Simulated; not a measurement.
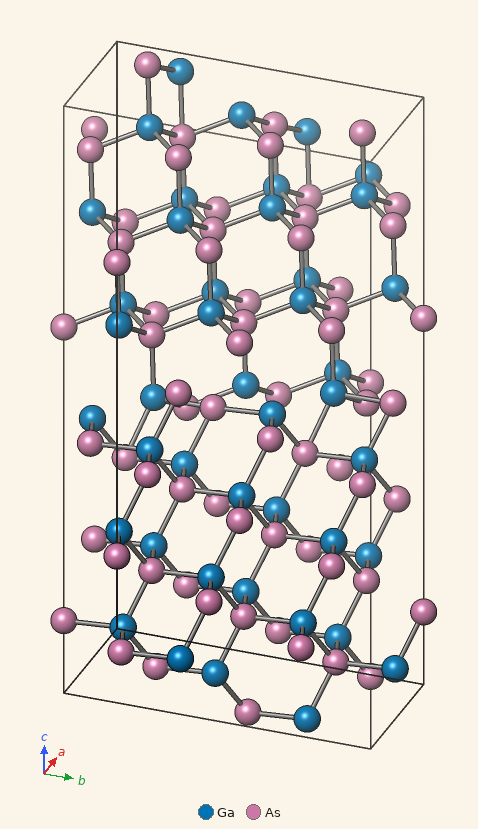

The image is a ball-and-stick drawing of a crystal, viewed from a general direction. The conventional unit cell is drawn as a box.

The material is GaAs. The atoms follow space group Cc (No. 9); the Bravais lattice is base-centred monoclinic. One cell contains 40 Ga, 40 As, 80 atoms in all. Within bonding distance, the neighbour counts come to Ga 3 to 4 (mean 3.8) and As 3 to 4 (mean 3.8).

Its origin is a structure based on an entry of the Crystallography Open Database. Earlier steps of the study may have refined or changed the cell and positions. It was set up as input for a calculation with the program.

Time and hardware: the PBE cell relaxation behind this was stopped at its time limit after 31 min of wall time on 4 threads of Intel Xeon 6975P-C (Granite Rapids). Shared host; development build.
